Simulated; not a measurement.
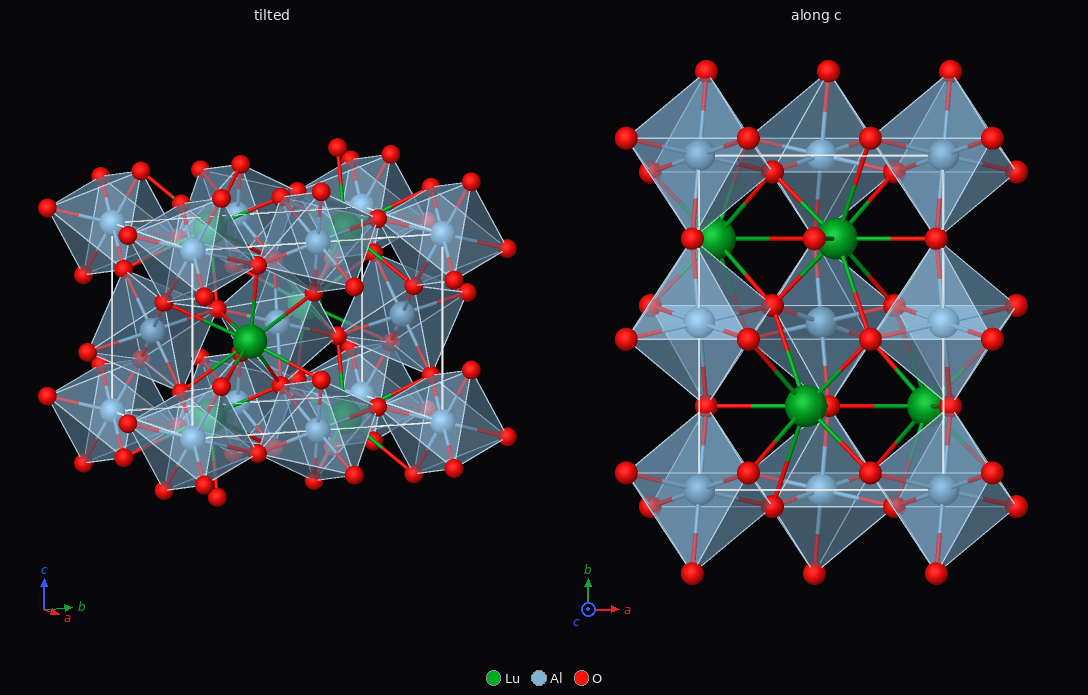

Figure: polyhedral view slightly off an axis and along the c axis. The conventional unit cell is drawn as a box. Some neighbours outside the box are added.

LuAlO3, space group Pnma (No. 62), a = 5.329 Å, b = 7.307 Å, c = 5.094 Å, α = 90.00°, β = 90.00°, γ = 90.00°. The cell started as a structure listed in the Materials Project. Earlier steps of the study may have refined or changed the cell and positions. The program was used for an electronic-structure calculation on it.

This one geometry was computed with an electronic-structure code (DFT, plane waves, PAW) at five levels of theory: PBE, PBE0, r2SCAN, HSE06 and PBE with spin-orbit coupling. It was relaxed beforehand with r2SCAN.

**Which level gives the highest pressure at this volume, and what does that say about its equilibrium volume?**

Highest: PBE (6.4 GPa) and PBE with spin-orbit coupling (6.2 GPa), which points to the largest equilibrium volume. Lowest, with the smallest volume: PBE0 (0.5 GPa), r2SCAN (0.0 GPa) and HSE06 (0.4 GPa). Levels within 0.5 GPa of each other can't be told apart.

**How does the band gap change with the level of theory?**

PBE with spin-orbit coupling: a gap of 5.91 eV, direct; PBE: a gap of 5.94 eV, direct; r2SCAN: a gap of 6.78 eV, direct; HSE06: a gap of 7.76 eV, direct; PBE0: a gap of 8.50 eV, direct.

**Collect the results in a table.**

| level | cutoff (eV) | k-mesh of the run's cell | gap (eV) | pressure (GPa) |
| --- | --- | --- | --- | --- |
| PBE | 420 | 6×4×6 | 5.94 | 6.4 |
| PBE0 | 420 | 4×2×4 | 8.50 | 0.5 |
| r2SCAN | 500 | 6×4×6 | 6.78 | 0.0 |
| HSE06 | 420 | 4×2×4 | 7.76 | 0.4 |
| PBE with spin-orbit coupling | 420 | 6×4×6 | 5.91 | 6.2 |

Gaps are taken on the k-mesh or band path of each run.

Cost: 5 timed runs behind this (inputs of 20 atoms) took 40 s to 3.7 min of wall time each (median 44 s), on one NVIDIA H100 GPU, with 2 threads of AMD EPYC 7R13 (Zen 3). Among them: r2SCAN single point, 40 s; PBE band structure, 41 s; PBE0 single point, 2.8 min; HSE06 single point, 3.7 min. The times give a sense of scale, and aren't a controlled comparison. The hosts were shared, and the program was a development build.
